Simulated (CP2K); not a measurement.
**C: 6 runs along one coordinate**

System: C (Fd-3m, 2 atoms in the cell).
Method: Kohn-Sham DFT of a periodic cell, LDA, GTH-PADE with UZH-TZVP basis, no spin polarisation (CP2K 2026.2).

The 6 runs differ only in the geometry, by an even scaling of the cell at fixed fractional positions. The structure derives from an entry of the Crystallography Open Database.

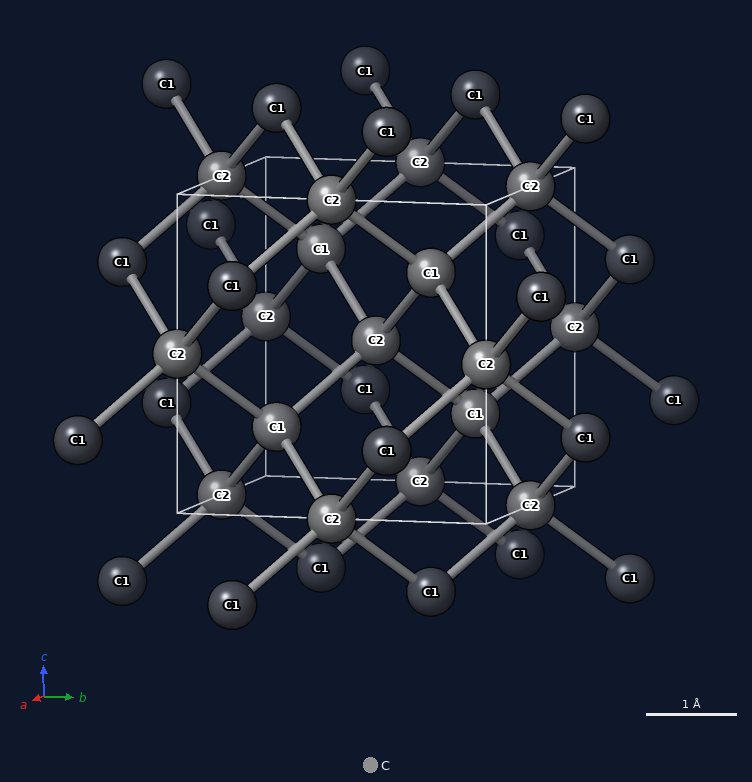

Figure 1. The structure of run 4 (ball-and-stick view of the cell 4 times as large as that of the calculation, set on its symmetry axes, seen slightly off an axis; neighbours outside the cell are drawn fainter; atoms are numbered from 1 in the order of the input).

### Input of run 4
```
&GLOBAL
  PROJECT c_eos
  RUN_TYPE ENERGY_FORCE
  PRINT_LEVEL LOW
&END GLOBAL
&FORCE_EVAL
  METHOD QS
  STRESS_TENSOR ANALYTICAL
  &DFT
    BASIS_SET_FILE_NAME BASIS_MOLOPT_UZH
    POTENTIAL_FILE_NAME GTH_POTENTIALS
    WFN_RESTART_FILE_NAME previous-RESTART.kp
    &MGRID
      CUTOFF 450
      REL_CUTOFF 60
      NGRIDS 4
    &END MGRID
    &QS
      METHOD GPW
      EPS_DEFAULT 1.0E-9
    &END QS
    &KPOINTS
      SCHEME MONKHORST-PACK 13 13 13
      GAMMA_CENTERED T
      SYMMETRY T
      SYMMETRY_BACKEND SPGLIB
    &END KPOINTS
    &SCF
      SCF_GUESS RESTART
      EPS_SCF 1.0E-6
      MAX_SCF 100
      ADDED_MOS 10
      CHOLESKY OFF
      EPS_EIGVAL 1.0E-7
      &DIAGONALIZATION ON
        ALGORITHM STANDARD
      &END DIAGONALIZATION
      &MIXING ON
        METHOD BROYDEN_MIXING
        ALPHA 0.4
        BETA 1.5
        NBUFFER 8
      &END MIXING
      &SMEAR ON
        METHOD FERMI_DIRAC
        ELECTRONIC_TEMPERATURE 116.05
      &END SMEAR
    &END SCF
    &XC
      &XC_FUNCTIONAL
        &LDA_X
        &END LDA_X
        &LDA_C_PW
        &END LDA_C_PW
      &END XC_FUNCTIONAL
    &END XC
    &PRINT
      &KPOINTS ON
      &END KPOINTS
      &MULLIKEN ON
      &END MULLIKEN
      &MO ON
        ENERGIES T
        OCCUPATION_NUMBERS T
        &EACH
          QS_SCF 0
        &END EACH
        ADD_LAST NUMERIC
      &END MO
    &END PRINT
  &END DFT
  &SUBSYS
    &CELL
      A 2.5387689516 0.0000000000 0.0000000000
      B 1.2693844758 2.1986384064 0.0000000000
      C 1.2693844758 0.7328794688 2.0728961687
      PERIODIC XYZ
    &END CELL
    &COORD
      SCALED
      C   0.7500000000 0.7500000000 0.7500000000
      C   0.5000000000 0.5000000000 0.5000000000
    &END COORD
    &KIND C
      BASIS_SET TZVP-MOLOPT-PBE-GTH-q4
      POTENTIAL GTH-PADE-q4
    &END KIND
    &PRINT
      &ATOMIC_COORDINATES ON
      &END ATOMIC_COORDINATES
      &CELL ON
      &END CELL
      &SYMMETRY ON
      &END SYMMETRY
    &END PRINT
  &END SUBSYS
  &PRINT
    &FORCES ON
    &END FORCES
    &STRESS_TENSOR ON
    &END STRESS_TENSOR
  &END PRINT
&END FORCE_EVAL
```

Command:
```bash
OMP_NUM_THREADS=1 cp2k.psmp -i c_eos.inp -o c_eos.out
```

Lattice vectors (Å) and fractional positions of run 4:
```
   2.538769    0.000000    0.000000
   1.269384    2.198638    0.000000
   1.269384    0.732879    2.072896
C   0.750000  0.750000  0.750000
C   0.500000  0.500000  0.500000
```

Run 2 differs from it as follows:
```diff
-      A 2.5387689516 0.0000000000 0.0000000000
-      B 1.2693844758 2.1986384064 0.0000000000
-      C 1.2693844758 0.7328794688 2.0728961687
+      A 2.4879798887 0.0000000000 0.0000000000
+      B 1.2439899444 2.1546537878 0.0000000000
+      C 1.2439899444 0.7182179293 2.0314270726
```

### Results, with one run withheld

```tsv
run	volume per atom (Å³)	free energy per atom, from the lowest run given (meV)	pressure (GPa)	gap on the mesh (eV)
1	5.332	10.70	18.06	4.68
2	5.445	?	?	?
3	5.558	0.00	−2.31	4.58
4	5.785	15.58	−19.15	4.48
5	5.899	31.78	−26.45	4.43
6	6.012	52.88	−33.09	4.38
```

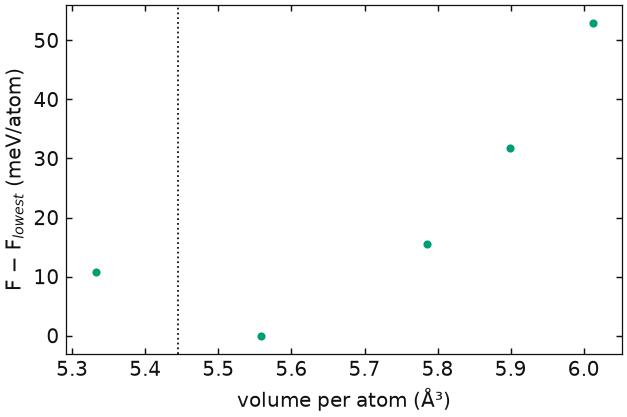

Figure 2. Free energy per atom of the runs given; the dotted line marks run 2.

Fit the runs given and predict run 2.

A cubic polynomial in V^(−2/3) (the Birch–Murnaghan form), fitted to the 5 runs given, misses them by at most 0.04 meV per atom. With x = V^(−2/3) − 0.31308 Å⁻², it reads F = 7.6629 − 2355.5 x + 1.7743e+05 x² − 98342 x³ (meV per atom). At run 2 it gives 1.77 meV per atom, and the run itself gives 1.75. The slope of the fit gives a pressure −dF/dV of 7.42 GPa there, and the run prints 7.39 GPa. The fit has its minimum at 5.531 Å³ per atom, where V d²F/dV² gives 462 GPa: the bulk modulus at this level, since symmetry fixes the shape and the positions. The gap on the mesh goes, without turning, from 4.68 eV in run 1 to 4.38 eV in run 6; run 2 has 4.63 eV. These are gaps of this functional on this mesh, which can miss the band edges; they aren't the measured gap.

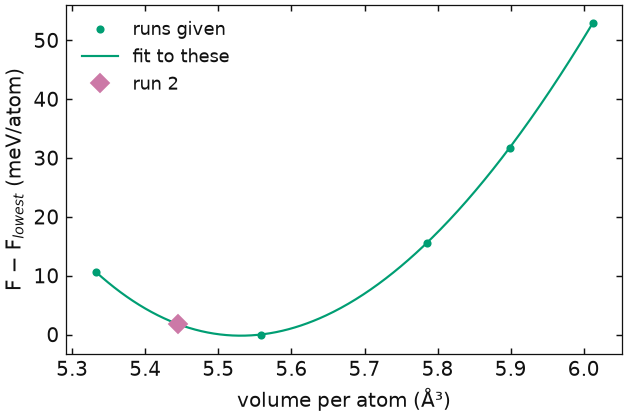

Figure 3. The fit and the withheld run.

### Some lines of the output (run 2)
```
[...]
 MO| Band gap:            0.435319 a.u.         11.845637 eV
 MO| Band gap:            0.434668 a.u.         11.827919 eV
 MO| Band gap:            0.431012 a.u.         11.728435 eV
 MO| Band gap:            0.426491 a.u.         11.605421 eV
 MO| Band gap:            0.422571 a.u.         11.498740 eV
 MO| Band gap:            0.419052 a.u.         11.402994 eV
 MO| Band gap:            0.423201 a.u.         11.515883 eV
 MO| Band gap:            0.437579 a.u.         11.907128 eV
 MO| Band gap:            0.434391 a.u.         11.820387 eV
 MO| Band gap:            0.432602 a.u.         11.771691 eV
 MO| Band gap:            0.433372 a.u.         11.792656 eV
 MO| Band gap:            0.436494 a.u.         11.877608 eV
 MO| Band gap:            0.438579 a.u.         11.934353 eV
 MO| Band gap:            0.433308 a.u.         11.790905 eV
```

Cost: 6 timed runs behind this (LDA single point; inputs of 2 atoms) needed 48 to 65 s of wall time each (median 53 s), on one thread of Arm Neoverse V1. The hosts were shared with other jobs, which can slow a run.
